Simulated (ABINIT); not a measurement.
**Run report: YC2, single-point calculation**

- system: YC2 (3 atoms in the cell)
- method: Kohn-Sham DFT of a periodic cell, PBEsol, PseudoDojo NC SR PBEsol v0.4.1 standard, no spin polarisation (ABINIT 10.8.3)

The structure derives from an entry of the Crystallography Open Database.

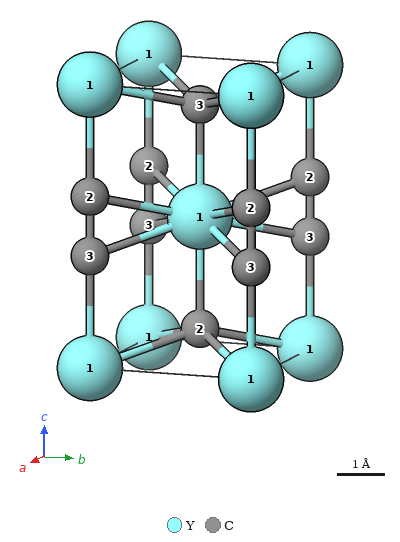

*The structure as given in the input (ball-and-stick view of the cell 2 times as large as that of the calculation, set on its symmetry axes, seen slightly off an axis; atoms are numbered from 1 in the order of the input). An atom can appear more than once, as a periodic image.*

Near neighbours in the periodic cell (some may lie outside the picture): Y has 10 C at 2.44 to 2.68 Å; C has 1 C at 1.30 Å and 5 Y at 2.44 to 2.68 Å.

## The input
```
# Pseudopotentials
pp_dirpath "./"
pseudos "Y.upf, C.upf"

# Structure
acell 3*1.0 Angstrom
rprim
    -1.8385500000     1.8385500000     3.0941000000
     1.8385500000    -1.8385500000     3.0941000000
     1.8385500000     1.8385500000    -3.0941000000
ntypat 2
znucl 39 6
natom 3
typat 1 2 2
xred
     0.0000000000     0.0000000000     0.0000000000
     0.6049000000     0.6049000000     0.0000000000
     0.3951000000     0.3951000000     0.0000000000

# Plane-wave basis
ecut 37.0

# k points
kptopt 1
ngkpt 8 8 8
nshiftk 1
shiftk 0.0 0.0 0.0

# Exchange and correlation
ixc -116133

# Bands and occupations
nband 14
occopt 3
tsmear 0.05 eV

# SCF cycle
nstep 100
tolvrs 1.0e-10

# Output
iomode 3
prtwf 0
prteig 0
prtebands 0
enunit 1
prtden 1
prtvha 1
prtvclmb 1
prtpot 1
prtelf 1
```

Command:
```bash
abinit run.abi > log 2>&1
```

## What the program printed
```
.Version 10.8.3 of ABINIT
 Symmetries : space group I4/m m m (#139); Bravais tI (body-center tetrag.)
================================================================================
 Values of the parameters that define the memory need of the present run
     intxc =       0    ionmov =       0      iscf =       7    lmnmax =       6
     lnmax =       6     mgfft =      45  mpssoang =       3    mqgrid =    3001
     natom =       3  nloc_mem =       1    nspden =       1   nspinor =       1
    nsppol =       1      nsym =      16    n1xccc =    2501    ntypat =       2
    occopt =       3   xclevel =       2
       mpw =        3059          nfft =       91125          nkpt =          59
================================================================================
================================================================================

--------------------------------------------------------------------------------
------------- Echo of variables that govern the present computation ------------
--------------------------------------------------------------------------------
 -outvars: echo values of preprocessed input variables --------
            acell      1.8897261259E+00  1.8897261259E+00  1.8897261259E+00 Bohr
              amu      8.89058500E+01  1.20110000E+01
             ecut      3.70000000E+01 Hartree
           enunit           1
                       outvar_i_n : Printing only first  50 k-points.
              ixc     -116133
                       outvar_i_n : Printing only first  50 k-points.
         kptrlatt        8    0    0      0    8    0      0    0    8
          kptrlen      5.55896955E+01
            natom           3
            nband          14
            ngfft          45      45      45
             nkpt          59
            nstep         100
             nsym          16
           ntypat           2
                       prtocc : prtvol=0, do not print more k-points.
           occopt           3
        prtebands           0
           prteig           0
           prtelf           1
           prtpot           1
         prtvclmb           1
           prtvha           1
            prtwf           0
            rprim     -1.8385500000E+00  1.8385500000E+00  3.0941000000E+00
                       1.8385500000E+00 -1.8385500000E+00  3.0941000000E+00
                       1.8385500000E+00  1.8385500000E+00 -3.0941000000E+00
          spgroup         139
           tolvrs      1.00000000E-10
           tsmear      1.83746611E-03 Hartree
            typat      1  2  2
                       outvars : Printing only first  50 k-points.
           xangst      0.0000000000E+00  0.0000000000E+00  0.0000000000E+00
                       7.3157501599E-17 -4.2891230418E-17  3.7432421800E+00
                       5.3920107892E-17 -3.4151214284E-17  2.4449578200E+00
            xcart      0.0000000000E+00  0.0000000000E+00  0.0000000000E+00
                       1.3824764208E-16 -8.1052678693E-17  7.0737025431E+00
                       1.0189423660E-16 -6.4536441864E-17  4.6203006692E+00
             xred      0.0000000000E+00  0.0000000000E+00  0.0000000000E+00
                       6.0490000000E-01  6.0490000000E-01  8.2310166111E-18
                       3.9510000000E-01  3.9510000000E-01  5.3762186528E-18
            znucl       39.00000    6.00000

================================================================================

 chkinp: Checking input parameters for consistency.

================================================================================
== DATASET  1 ==================================================================

--- !DatasetInfo
iteration_state: {dtset: 1, }
dimensions: {natom: 3, nkpt: 59, mband: 14, nsppol: 1, nspinor: 1, nspden: 1, mpw: 3059, }
cutoff_energies: {ecut:  37.0, pawecutdg:  -1.0, }
electrons: {nelect:   1.90000000E+01, charge:   0.00000000E+00, occopt:   3.00000000E+00, tsmear:   1.83746611E-03, }
meta: {optdriver: 0, ionmov: 0, optcell: 0, iscf: 7, paral_kgb: 0, }
...

 Real(R)+Recip(G) space primitive vectors, cartesian coordinates (Bohr,Bohr^-1):
 R(1)= -3.4743560  3.4743560  5.8470016  G(1)=  0.0000000  0.1439116  0.0855139
 R(2)=  3.4743560 -3.4743560  5.8470016  G(2)=  0.1439116  0.0000000  0.0855139
 R(3)=  3.4743560  3.4743560 -5.8470016  G(3)=  0.1439116  0.1439116  0.0000000
 Unit cell volume ucvol=  2.8232012E+02 bohr^3
 Angles (23,13,12)=  1.25881193E+02  1.25881193E+02  8.00834956E+01 degrees

 getcut: wavevector=  0.0000  0.0000  0.0000  ngfft=  45  45  45
         ecut(hartree)=     37.000   => boxcut(ratio)=   2.10408

--- Pseudopotential description ------------------------------------------------
- pspini: atom type   1  psp file is ./Y.upf
12 -116133 2 -1 1746                          pspcod,pspxc,lmax,lloc,mmax
     nproj     2     2     2

- pspini: atom type   2  psp file is ./C.upf
12 -116133 1 -1 1248                          pspcod,pspxc,lmax,lloc,mmax
     nproj     2     2     0

   5.17675721E+02                                ecore*ucvol(ha*bohr**3)
--------------------------------------------------------------------------------

================================================================================

--- !BeginCycle
iteration_state: {dtset: 1, }
solver: {iscf: 7, nstep: 100, nline: 4, wfoptalg: 0, }
tolerances: {tolvrs: 1.00E-10, }
...

     iter   Etot(hartree)      deltaE(h)  residm     vres2
 ETOT  1  -52.664091264029    -5.266E+01 7.444E-02 1.198E+03
 ETOT  2  -52.764061670569    -9.997E-02 3.805E-02 4.273E+02
 ETOT  3  -52.814842863748    -5.078E-02 1.529E-02 2.837E+00
 ETOT  4  -52.815201105451    -3.582E-04 3.151E-03 2.333E-02
 ETOT  5  -52.815203563795    -2.458E-06 3.808E-03 6.924E-04
 ETOT  6  -52.815203618529    -5.473E-08 2.236E-03 1.308E-04
 ETOT  7  -52.815203632779    -1.425E-08 1.500E-03 8.762E-07
 ETOT  8  -52.815203632883    -1.040E-10 9.345E-04 2.577E-08
 ETOT  9  -52.815203632886    -3.233E-12 6.752E-04 1.796E-10
 ETOT 10  -52.815203632884     1.734E-12 4.991E-04 2.495E-12

 At SCF step   10       vres2   =  2.49E-12 < tolvrs=  1.00E-10 =>converged.

 Compute ELF
--------------------------------------------------------------------------------

 Compute kinetic energy density

 Compute gradient of the electron density
 Electron Localization Function (ELF) [min:0;max:1]
)     Maximum=    9.2970E-01  at reduced coord.    0.7111    0.7111    0.0000
)     Minimum=    4.2453E-07  at reduced coord.    0.0000    0.0000    0.0000
   Integrated=    1.0711E+02

--------------------------------------------------------------------------------
 End of ELF section

 Cartesian components of stress tensor (hartree/bohr^3)
  sigma(1 1)=  1.35191684E-04  sigma(3 2)=  0.00000000E+00
  sigma(2 2)=  1.35191684E-04  sigma(3 1)=  0.00000000E+00
  sigma(3 3)=  8.62179814E-05  sigma(2 1)=  0.00000000E+00

--- !ResultsGS
iteration_state: {dtset: 1, }
comment   : Summary of ground state results
lattice_vectors:
- [ -3.4743560,   3.4743560,   5.8470016, ]
- [  3.4743560,  -3.4743560,   5.8470016, ]
- [  3.4743560,   3.4743560,  -5.8470016, ]
lattice_lengths: [   7.63739,    7.63739,    7.63739, ]
lattice_angles: [125.881, 125.881,  80.083, ] # degrees, (23, 13, 12)
lattice_volume:   2.8232012E+02
convergence: {deltae:  1.734E-12, res2:  2.495E-12, residm:  4.991E-04, diffor: null, }
etotal    :  -5.28152036E+01
entropy   :   0.00000000E+00
fermie    :   3.03956091E-01
cartesian_stress_tensor: # hartree/bohr^3
- [  1.35191684E-04,   0.00000000E+00,   0.00000000E+00, ]
- [  0.00000000E+00,   1.35191684E-04,   0.00000000E+00, ]
- [  0.00000000E+00,   0.00000000E+00,   8.62179814E-05, ]
pressure_GPa:  -3.4972E+00
xred      :
- [  0.0000E+00,   0.0000E+00,   0.0000E+00,  Y]
- [  6.0490E-01,   6.0490E-01,   8.2310E-18,  C]
- [  3.9510E-01,   3.9510E-01,   5.3762E-18,  C]
cartesian_forces: # hartree/bohr
- [ -4.37417778E-20,  -6.21982936E-19,  -2.89120579E-19, ]
- [  5.71684329E-20,   3.46289012E-19,   6.45717333E-03, ]
- [ -1.34266551E-20,   2.75693924E-19,  -6.45717333E-03, ]
force_length_stats: {min:   6.87289477E-19, max:   6.45717333E-03, mean:   4.30478222E-03, }
...

 Integrated electronic density in atomic spheres:
 ------------------------------------------------
 Atom  Sphere_radius  Integrated_density
    1        2.00000          7.46446237
    2        2.00000          4.21807965
    3        2.00000          4.21807965
================================================================================

 ----iterations are completed or convergence reached----

 Mean square residual over all n,k,spin=   21.482E-07; max=  49.914E-05
 reduced coordinates (array xred) for    3 atoms
       0.000000000000      0.000000000000      0.000000000000
       0.604900000000      0.604900000000      0.000000000000
       0.395100000000      0.395100000000      0.000000000000
 rms dE/dt=  3.0827E-02; max dE/dt=  3.7755E-02; dE/dt below (all hartree)
    1       0.000000000000      0.000000000000      0.000000000000
    2      -0.037755102835     -0.037755102835      0.037755102835
    3       0.037755102835      0.037755102835     -0.037755102835

 cartesian coordinates (angstrom) at end:
    1      0.00000000000000     0.00000000000000     0.00000000000000
    2      0.00000000000000    -0.00000000000000     3.74324218000000
    3      0.00000000000000    -0.00000000000000     2.44495782000000

 cartesian forces (hartree/bohr) at end:
    1     -0.00000000000000    -0.00000000000000    -0.00000000000000
    2      0.00000000000000     0.00000000000000     0.00645717333048
    3     -0.00000000000000     0.00000000000000    -0.00645717333048
 frms,max,avg= 3.0439407E-03 6.4571733E-03   0.000E+00  0.000E+00  0.000E+00 h/b

 cartesian forces (eV/Angstrom) at end:
    1     -0.00000000000000    -0.00000000000000    -0.00000000000000
    2      0.00000000000000     0.00000000000000     0.33204120293128
    3     -0.00000000000000     0.00000000000000    -0.33204120293128
 frms,max,avg= 1.5652572E-01 3.3204120E-01   0.000E+00  0.000E+00  0.000E+00 e/A
 length scales=  1.889726125908  1.889726125908  1.889726125908 bohr
              =  1.000000000000  1.000000000000  1.000000000000 angstroms
 Fermi (or HOMO) energy (eV) =   8.27107   Average Vxc (eV)= -11.08055
 Eigenvalues (   eV  ) for nkpt=  59  k points:
 kpt#   1, nband= 14, wtk=  0.00195, kpt=  0.0000  0.0000  0.0000 (reduced coord)
 -34.21463  -14.21499  -14.21499  -14.02318   -7.25966    2.54248    3.57926    5.03633
   5.03633    7.78824    7.78824    8.71710   10.74607   11.24395
 prteigrs : prtvol=0 or 1, do not print more k-points.

--- !EnergyTerms
iteration_state     : {dtset: 1, }
comment             : Components of total free energy in Hartree
kinetic             :  1.94915577586199E+01
hartree             :  7.23782568315666E+00
xc                  : -1.21100779435616E+01
Ewald energy        : -4.20498001359910E+01
psp_core            :  1.83364799359242E+00
local_psp           : -3.10579122581197E+01
non_local_psp       :  3.83977733397628E+00
internal            : -5.28149815683270E+01
'-kT*entropy'       : -2.22064557020945E-04
total_energy        : -5.28152036328841E+01
total_energy_eV     : -1.43717490571455E+03
band_energy         : -4.89096636009563E+00
...

 Cartesian components of stress tensor (hartree/bohr^3)
  sigma(1 1)=  1.35191684E-04  sigma(3 2)=  0.00000000E+00
  sigma(2 2)=  1.35191684E-04  sigma(3 1)=  0.00000000E+00
  sigma(3 3)=  8.62179814E-05  sigma(2 1)=  0.00000000E+00

-Cartesian components of stress tensor (GPa)         [Pressure= -3.4972E+00 GPa]
- sigma(1 1)=  3.97747667E+00  sigma(3 2)=  0.00000000E+00
- sigma(2 2)=  3.97747667E+00  sigma(3 1)=  0.00000000E+00
- sigma(3 3)=  2.53662059E+00  sigma(2 1)=  0.00000000E+00

== END DATASET(S) ==============================================================
================================================================================

 -outvars: echo values of variables after computation  --------
            acell      1.8897261259E+00  1.8897261259E+00  1.8897261259E+00 Bohr
           etotal     -5.2815203633E+01
            fcart     -4.3741777812E-20 -6.2198293647E-19 -2.8912057933E-19
                       5.7168432903E-20  3.4628901223E-19  6.4571733305E-03
                      -1.3426655091E-20  2.7569392424E-19 -6.4571733305E-03
            rprim     -1.8385500000E+00  1.8385500000E+00  3.0941000000E+00
                       1.8385500000E+00 -1.8385500000E+00  3.0941000000E+00
                       1.8385500000E+00  1.8385500000E+00 -3.0941000000E+00
           strten      1.3519168432E-04  1.3519168432E-04  8.6217981368E-05
                       0.0000000000E+00  0.0000000000E+00  0.0000000000E+00
           xangst      0.0000000000E+00  0.0000000000E+00  0.0000000000E+00
                       7.3157501599E-17 -4.2891230418E-17  3.7432421800E+00
                       5.3920107892E-17 -3.4151214284E-17  2.4449578200E+00
             xred      0.0000000000E+00  0.0000000000E+00  0.0000000000E+00
                       6.0490000000E-01  6.0490000000E-01  8.2310166111E-18
                       3.9510000000E-01  3.9510000000E-01  5.3762186528E-18
 Calculation completed.
```

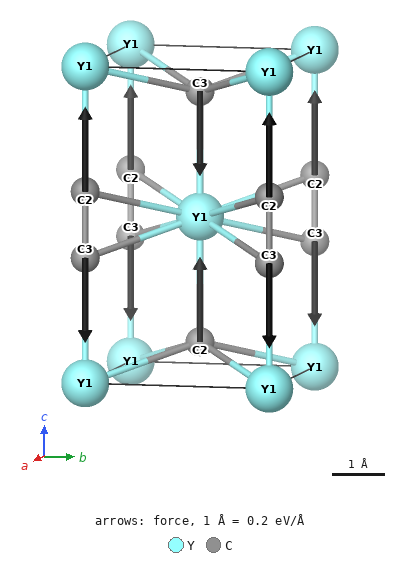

*Forces on the atoms as black arrows (ball-and-stick view of the cell 2 times as large as that of the calculation, set on its symmetry axes, seen slightly off an axis; atoms are numbered from 1 in the order of the input).*

The largest act on C2, C3 (0.33 eV/Å). The geometry is not a stationary point of this energy.

## Results in brief

- outcome: converged
- space group (tolerance 0.01 Å): I4/mmm (139)
- electrons treated: 19
- free energy: −1437.1749 eV
- Fermi energy: 8.271 eV
- gap on the k-point mesh: none (metallic)
- pressure: −3.50 GPa
- largest force (length of the vector): 0.332 eV/Å
- hardware: 1 thread of Arm Neoverse V1, 24 GiB of memory available, shared host
- wall time: 94 s
- peak memory: 0.12 GiB
